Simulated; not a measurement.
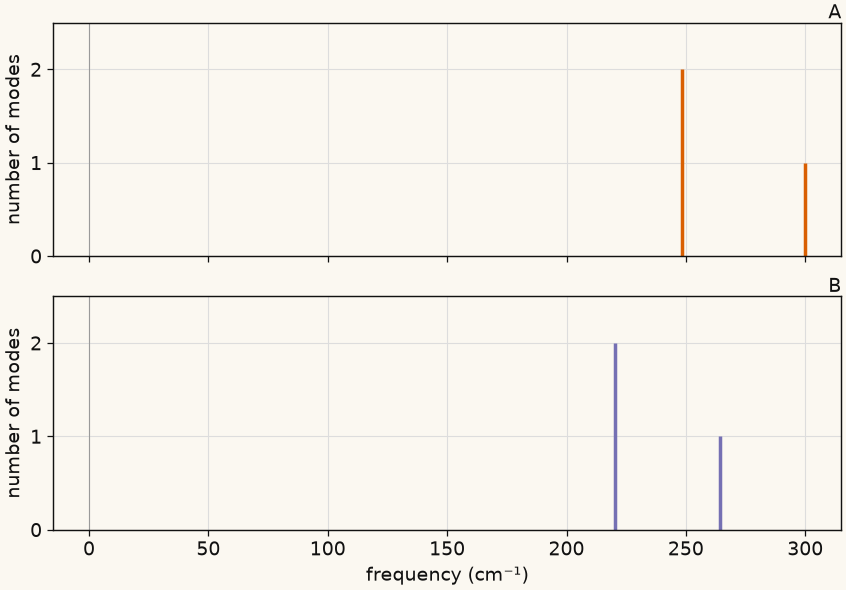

The figure compares two calculations of the zone-centre optical phonon frequencies (the three acoustic modes are left out). The first is for ZnNi, space group P4/mmm (No. 123).

The given structure:
```
Zn Ni
1.0
     2.64886    0.00000    0.00000
     0.00000    2.64886    0.00000
     0.00000    0.00000    3.21580
Zn Ni
1 1
Direct
  0.50000 0.50000 0.50000
  0.00000 0.00000 0.00000
```

Method: harmonic phonon frequencies at the zone centre with atoms at rest in the given cell, without the long-range term of polar modes, the three translations left out, imaginary frequencies are negative; plane waves with PAW datasets, Γ-centred k mesh. Level: LDA, no spin polarisation.

- wave cutoff: 420 eV
- k mesh: 16×16×14
- occupations: Fermi–Dirac
- smearing width: 0.15 eV
- volume relative to the relaxed cell: 1.02
- phonon method: linear response

In the second, the cell is compressed by 5.6 % in volume, to 10.65 Å³/atom, with its shape relaxed.

Which of A and B is the second calculation, and what did the change do?

A. The highest mode rises from 264.3 to 300.1 cm⁻¹ (+14 %) and the lowest optical mode rises from 220.5 to 248.2 cm⁻¹ (+13 %). The shift of the highest mode amounts to a Grüneisen parameter of 2.19.

For both, limits of the calculation: metal sensitive to the k mesh; no spin polarisation, a magnetic state may lie lower.

Timing: of two timed runs behind this (LDA phonon), the shorter needed 1.9 min of wall time and the longer 2 min, on one thread of Arm Neoverse V2. Launch command: `dft run input.yaml --threads 1 --pin off --max-ram 3072MiB --backend cpu --events-out ev --progress --plain --runs-dir out`. The hosts were shared, and the program was a development build.
